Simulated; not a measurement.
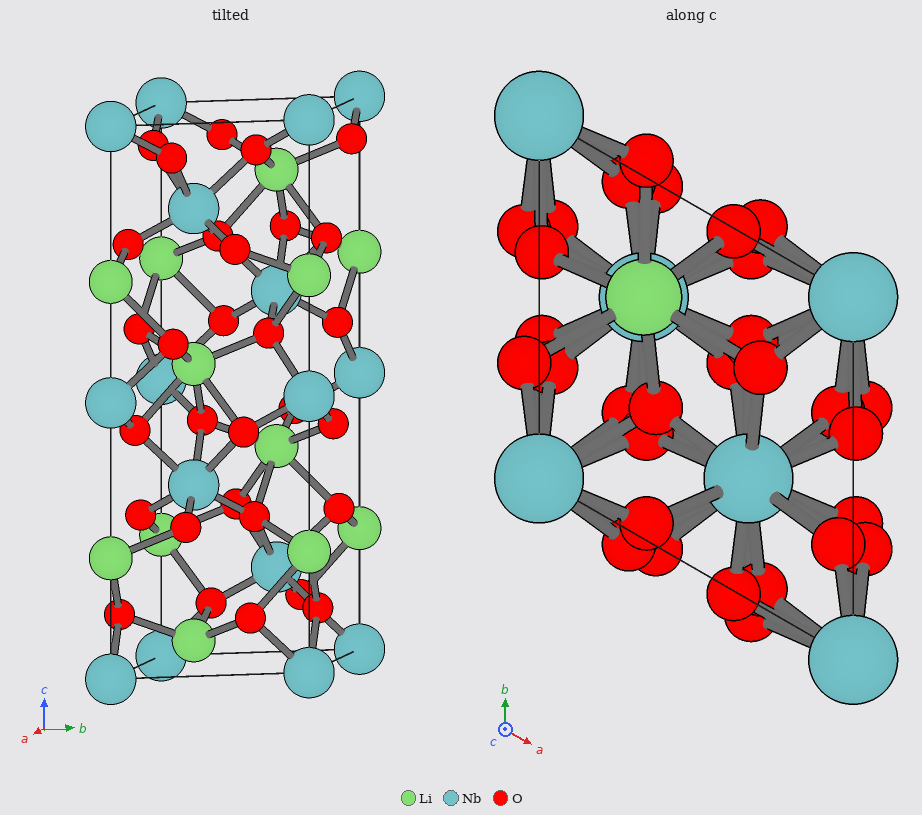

The figure gives a ball-and-stick picture of the atoms, viewed slightly off an axis and along the c axis. Lines trace the edges of the conventional unit cell. Cell: a = 5.19 Å, b = 5.19 Å, c = 14.01 Å, α = 90.00°, β = 90.00°, γ = 120.00°.

Its origin is a measured structure from the Crystallography Open Database. Earlier steps of the study may have refined or changed the cell and positions. An electronic-structure calculation with the program was run on it.

Q: Explain the picture.

A: The stoichiometry is LiNbO3. It is rhombohedral (trigonal R), space group R3c (No. 161). Counting shared atoms by their share gives 6 Li, 6 Nb, 18 O, or 30 atoms. Li is linked to six O at about 2.1 to 2.3 Å. Each Nb atom is coordinated by six O in a distorted octahedral arrangement at about 1.9 to 2.2 Å. O is coordinated by two Li and two Nb (about 2.1 to 2.3 Å to Li, 1.9 to 2.2 Å to Nb). The bonds build a three-dimensional framework.

Results below were computed with DFT PBE, scalar-relativistic, plane waves, PAW; the settings were 420 eV cutoff, k-points about 0.24 Å⁻¹ apart, Gaussian smearing of 0.02 eV, no spin polarisation.

Q: Does it come out as a metal, or with a gap?

A: An insulator at this level, with a gap of 3.53 eV, indirect.

Q: How are the electrons shared out in a Bader analysis?

A: Li +0.90 e; Nb +2.74 e; O -1.21 e.

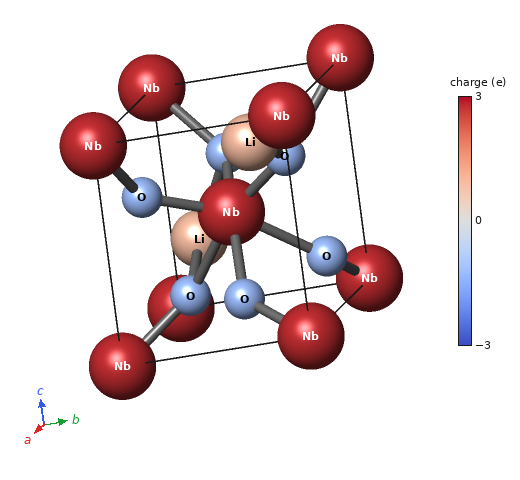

The atoms coloured by those charges. The run's cell of 10 atoms is drawn in a reduced setting, so axes and origin can differ from the first picture.

Q: Is this an equilibrium geometry for the method given?

A: Yes. All forces vanish to within 0.01 eV/Å. The pressure is 0.0 GPa, close to zero.

Time and hardware: a run of the PBE single point behind this (10 atoms in its input) took 50 s of wall time on 2 threads of Intel Xeon 6975P-C (Granite Rapids), with a peak memory of 0.7 GiB. Launch command: `dft run input.yaml --threads 2 --pin off --max-ram 5120MiB --backend cpu --events-out ev --progress --plain --runs-dir out`. The host was shared with other jobs. The program was a development build.
